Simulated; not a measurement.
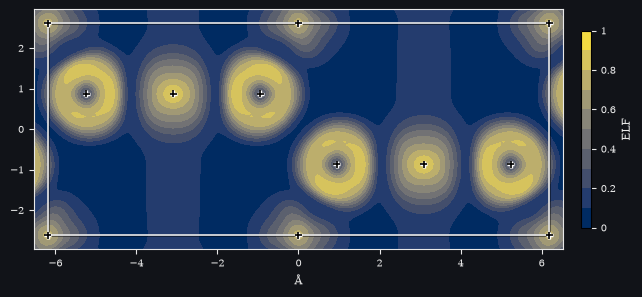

The ELF on a plane through atoms (crosses mark nuclei in the plane).

The calculation used an electronic-structure code, DFT PBEsol, scalar-relativistic, plane waves, PAW.

Candidates:
A. HfN, a = 4.50 Å, b = 4.50 Å, c = 4.50 Å, α = 90.00°, β = 90.00°, γ = 90.00°. Space group Fm-3m; computed without spin polarisation.
B. NiAgO2, a = 3.02 Å, b = 3.02 Å, c = 12.37 Å, α = 90.00°, β = 90.00°, γ = 120.00°. Space group P6₃/mmc; a structure from a database of computed crystals, not necessarily the ambient phase; changed on purpose from its base cell (volume × 1.10, shape and atoms relaxed); computed pressure about −13 GPa in this cell; spin-polarised.

Q: Which candidate gave the map?

A: Candidate B: NiAgO2 on the (110) plane of the conventional cell, which holds Ni, Ag and O. Ni–O (1.98 Å): the ELF peaks at about 0.85 in the valence shell of O, 0.6 Å from its nucleus, and is about 0.25 at the midpoint: no shared electron pair shows on this line. Ag–O (2.14 Å): the ELF peaks at about 0.85 in the valence shell of O, 0.6 Å from its nucleus, and drops to about 0.15 between the two atoms (no shared electron pair shows on this line).

Wall time of the runs: PBEsol single point (2 atoms), 4.4 s on one thread; PBEsol fixed-volume relaxation (8 atoms), 2.5 min on 2 threads. They ran on Arm Neoverse V1. This isn't a like-for-like benchmark. The hosts were shared, so the times are rough. The program was a development build.
